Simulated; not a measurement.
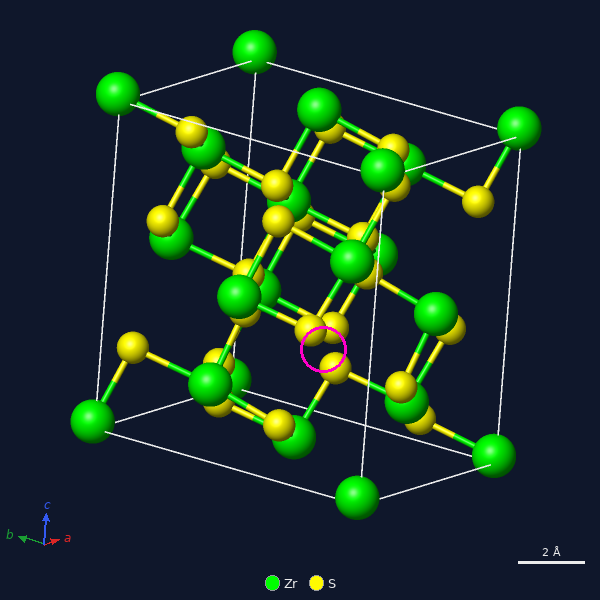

This ball-and-stick model is shown from a general direction. The outline marks the supercell. The host is ZrS$_{2}$, in a cell of 36 sites, and the cell carries a charge of -2. A ring marks the defect's site.

Question: Where does the cell differ from the host, and how?

Answer: A zirconium vacancy. Around the empty site lie six S at about 2.7 Å.

Method used: DFT PBE, scalar-relativistic, plane waves, PAW. It ran with a kinetic-energy cutoff of 420 eV, k-points on a 2×2×2 grid, Gaussian smearing of 0.01 eV, collinear spins.

Question: Is the defect spin-polarised?

Answer: Yes, a net moment of 2.0 μB per cell in this solution.

The atoms were relaxed in the host's cell with DFT PBE, scalar-relativistic, plane waves, PAW.

Timing: the PBE relaxation behind this (35 atoms in its input) needed 2.1 min of wall time on 4 threads of AMD EPYC 9R45 (Zen 5), with a peak memory of 3.5 GiB. The machine was shared, so the time is rough. The program was a development build.
